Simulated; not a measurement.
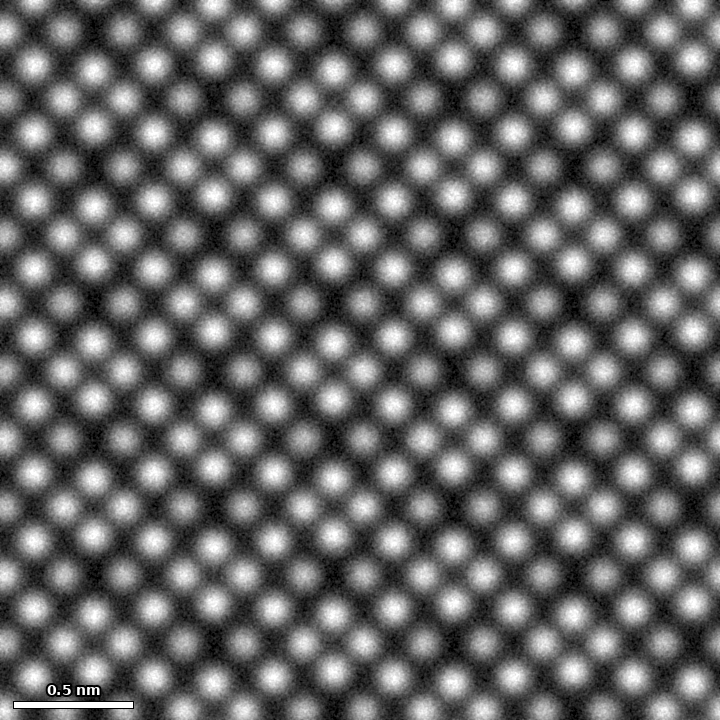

HAADF-like image of MgSiP$_{2}$ (I-42d, No. 122). The image is simulated as a sum over atoms of Z^1.7, blurred by a 0.96 Å probe (no channelling). The probe carries 25 % of its weight in a tail 2.5 times as wide. The display is stretched by a gamma of 0.65; percentages refer to the linear signal. Shot noise was added. Structure: the input geometry of a calculation.

```cif
data_structure
_symmetry_space_group_name_H-M 'I-42d'
_symmetry_Int_Tables_number 122
_cell_length_a 5.7156
_cell_length_b 5.7156
_cell_length_c 10.0740
_cell_angle_alpha 90.000
_cell_angle_beta 90.000
_cell_angle_gamma 90.000
_cell_volume 329.10
loop_
_atom_site_label
_atom_site_type_symbol
_atom_site_symmetry_multiplicity
_atom_site_Wyckoff_symbol
_atom_site_fract_x
_atom_site_fract_y
_atom_site_fract_z
_atom_site_occupancy
P1 P 8 d 0.75000 0.29290 0.37500 1
Si1 Si 4 a 0.00000 0.00000 0.00000 1
Mg1 Mg 4 b 0.50000 0.00000 0.25000 1
```

> Along which zone axis is the crystal seen: [100], [001], [201] or [211]? (Directions equivalent by symmetry count as one.)

[100]. The projected cells are 5.72 × 5.79 Å, 120° for [100]; 4.04 × 4.04 Å, 90° for [001]; 3.43 × 3.43 Å, 113° for [201]; 2.03 × 4.97 Å, 91° for [211], and the image repeats as the [100] one does.

Cost: the run behind this (8 atoms in its input) took 18 s (wall time) on 2 threads of Arm Neoverse V2, with a peak memory of 0.84 GiB. The command was `dft run input.yaml --threads 2 --pin off --max-ram 5120MiB --backend cpu --events-out ev --progress --plain --runs-dir out`. The host was shared, so the time is rough. The program was a development build.
